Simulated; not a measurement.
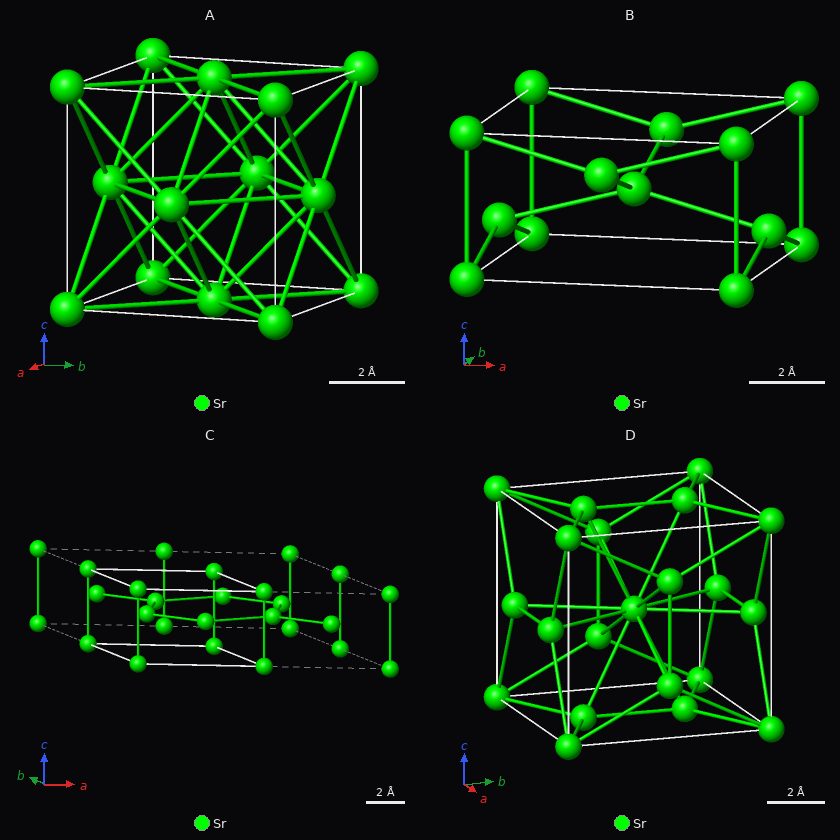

Four structures of Sr, each relaxed to rest (conventional cells in solid outline, small ones repeated, each panel with its own scale). Method: DFT PBE, scalar-relativistic, plane waves, PAW, without spin polarisation.

What are the structures shown?

A: face-centred cubic (Cu type), Fm-3m; B: β-tin type, I4_1/amd; C: ω phase (AlB₂-like), P6/mmm; D: β-tungsten (A15) type, Pm-3n.

Rank them by energy, lowest first.

A, then D (+32 meV/atom), C (+58 meV/atom) and B (+261 meV/atom), energies at zero smearing.

Collect the results in a table.

| panel | structure | E − E(lowest) (meV/atom) | volume (Å³/atom) | gap (eV) |
| --- | --- | --- | --- | --- |
| A | Fm-3m | 0 | 54.6 | metal |
| D | Pm-3n | 32 | 55.2 | metal |
| C | P6/mmm | 58 | 55.3 | metal |
| B | I4_1/amd | 261 | 55.6 | metal |

The same structures were relaxed again with PBEsol. Does the order change?

No, every level gives the same order.

| panel | PBE (meV/atom) | PBEsol (meV/atom) |
| --- | --- | --- |
| A | 0 | 0 |
| D | 32 | 32 |
| C | 58 | 58 |
| B | 261 | 259 |

Some of these may be structure types tried for this composition rather than known phases, and the most stable form need not be among them. Gaps are taken on the k-mesh, the band path or extra points of each run.

Wall-clock times: PBEsol cell relaxation (4 runs), 19 to 75 s each; PBE cell relaxation (4 runs), 7.2 s to 2.8 min each. They ran on one thread of Intel Xeon 6975P-C (Granite Rapids), where recorded. The times give a sense of scale, and aren't a controlled comparison. Some hosts were shared with other jobs. The program was a development build.
